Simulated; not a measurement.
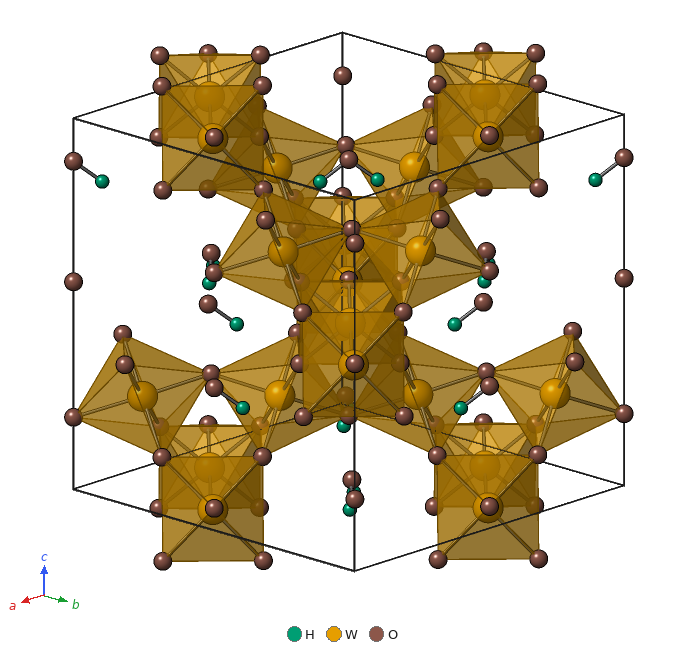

An orthographic polyhedral view of the structure, from a general direction. The lines enclose the conventional unit cell; boundary atoms appear with their images. Some neighbours outside the box are added.

The composition is H$_{2}$W$_{2}$O$_{7}$.

Question: What lies around H?

Answer: One O.

Question: Describe the environment of the W atoms.

Answer: Six O in an octahedral arrangement.

Question: What polyhedra appear, and what do they share?

Answer: The polyhedra are WO6 octahedra; they share corners.

The initial geometry was a structure listed in the Materials Project. Earlier steps of the study may have refined or changed the cell and positions. A calculation with the program used it as input.

At this level of theory the cell isn't at rest (stretched, at -5 GPa), so its distances can differ from those at equilibrium, the more so the softer the solid.

Cost: the run behind this (22 atoms in its input) took 83 s (wall time) on one thread of Arm Neoverse V2. The host was shared, so the time is rough. The program was a development build.
